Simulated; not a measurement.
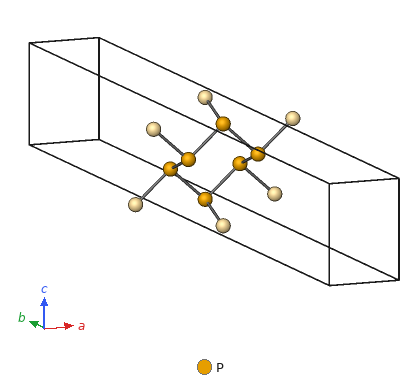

Ball-and-stick representation of a periodic structure, projected slightly off an axis. Atoms at the boundary of the simulation cell (the box) are drawn once for each face, edge or corner they touch. Atoms outside the box are added where they are bonded to one inside, in fainter colours.

P, space group Pmna (No. 53), a = 3.288 Å, b = 34.870 Å, c = 4.543 Å, α = 90.00°, β = 90.00°, γ = 90.00°. Origin of the cell: a structure listed in the Materials Project. The cell was then strained or its atoms displaced on purpose. A calculation with the program used it as input.

This one geometry was computed with an electronic-structure code (DFT, plane waves, PAW) at three levels of theory: r2SCAN, HSE06 and PBE.

> How does the band gap change with the level of theory?

PBE: a gap of 0.82 eV, indirect, though the smallest direct gap is only 5 meV larger; r2SCAN: a gap of 1.00 eV, indirect, though the smallest direct gap is only 3 meV larger; HSE06: a gap of 1.50 eV, indirect, though the smallest direct gap is only 1 meV larger.

> Collect the results in a table.

| level | cutoff (eV) | k-mesh of the run's cell | gap (eV) | pressure (GPa) |
| --- | --- | --- | --- | --- |
| r2SCAN | 500 | 8×2×6 | 1.00 | 0.1 |
| HSE06 | 420 | 6×1×4 | 1.50 | 0.0 |
| PBE | 420 | 8×2×6 | 0.82 | 0.3 |

Gaps are taken on the k-mesh, the band path or extra points of each run.

Wall time of the runs with 4 atoms in the input: PBE single point, 4 s; r2SCAN single point, 8.6 s; HSE06 single point, 2.3 min. They ran on 4 threads of Intel Xeon 6975P-C (Granite Rapids). Launch command: `dft run input.yaml --threads 4 --pin off --max-ram 4608MiB --backend cpu --events-out ev --progress --plain --runs-dir out`. This isn't a like-for-like benchmark. The hosts were shared with other jobs. The program was a development build.
